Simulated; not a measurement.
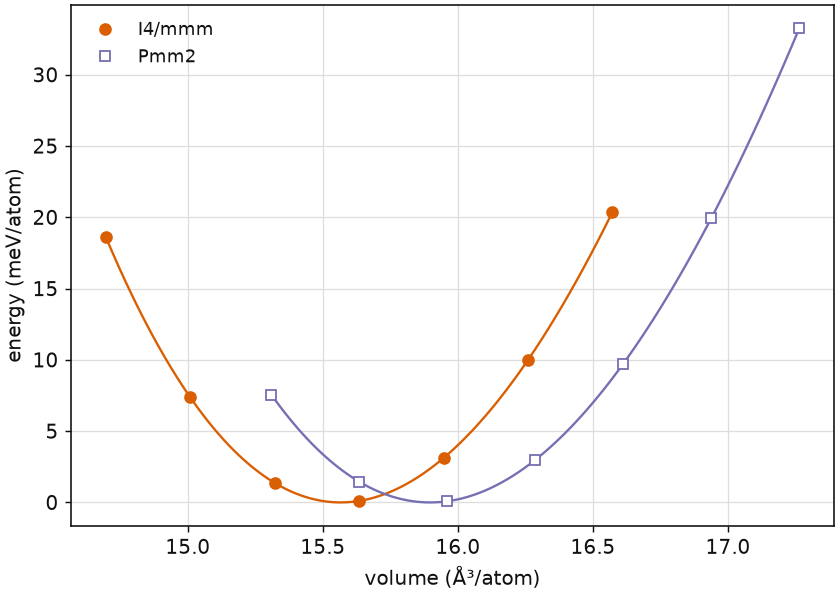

How it was computed, with an electronic-structure code: plane-wave DFT, no spin polarisation; energies at scaled volumes of the given cell, shape and fractions fixed, counted from the fit's minimum, third-order Birch-Murnaghan fit. Level: PBEsol.

occupations Fermi–Dirac; smearing width 0.05 eV; potentials built-in PAW; wave cutoff 420 eV; density cutoff 1680 eV.

Energy against volume, with one curve for each structure, for TiAl₃. Each energy curve has its own zero, so the curves don't rank the structures.

Settings that differ: I4/mmm: k mesh 10×10×10; Pmm2: k mesh 9×6×6.

The fitted equilibrium volumes, smallest first, are I4/mmm 15.566, Pmm2 15.897 Å³/atom. The fitted bulk moduli, smallest first, are Pmm2 104.5, I4/mmm 111.5 GPa.

Keep in mind: shape and atomic fractions are frozen while scaling, which makes layered, chain and framework solids too stiff.

Timing: two timed runs behind this (PBEsol equation of state; inputs of 4 atoms) took 33 s of wall time each, on one thread of Intel Xeon at 2.3 GHz. The hosts were shared, and the program was a development build.
